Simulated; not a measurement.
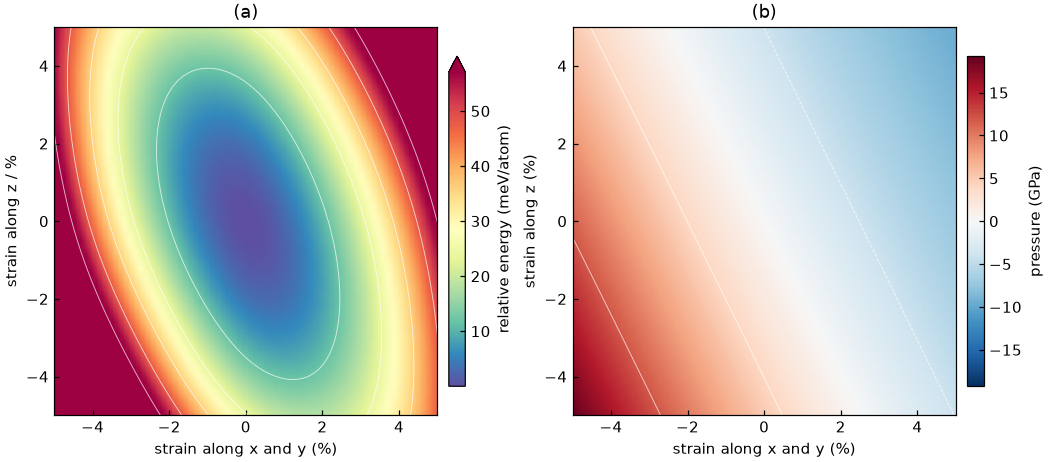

Si7Ge (P-43m, No. 215; 8 atoms in the cell). The cell is strained homogeneously, by one strain along x and y and another along z, with fractional coordinates fixed (x, y and z along the cube axes). First axis: strain along x and y. Second axis: strain along z. Grid: 5 × 5 points. Energies are in meV/atom, from the lowest grid point. Computed with DFT PBEsol, scalar-relativistic, plane waves, PAW. Settings: cutoff 420 eV, k-mesh 6×6×6, gaussian smearing 0.03 eV, no spin polarisation.

Panel (a) is the energy and panel (b) the computed pressure on the same grid.

In the figure: a smooth colour map with a few white contour lines, one colour for all values above the top of the scale. Between grid points the surface is interpolated.

How does the pressure vary over the map, and what is it at the lowest grid point?

It runs from −9.6 GPa at strain along x and y = 5.0 %, strain along z = 5.0 % to 19.3 GPa at strain along x and y = −5.0 %, strain along z = −5.0 %. At the lowest grid point, strain along x and y = 0.0 %, strain along z = 0.0 %, it is 0.0 GPa.

```tsv
strain along z ↓, strain along x and y →	−5.0	−2.5	0.0	2.5	5.0
5.0	5.0	0.0	−4.0	−7.2	−9.6
2.5	8.0	2.4	−2.1	−5.7	−8.5
0.0	11.4	5.1	0.0	−4.0	−7.2
−2.5	15.1	8.1	2.4	−2.1	−5.7
−5.0	19.3	11.4	5.1	0.0	−4.1
```
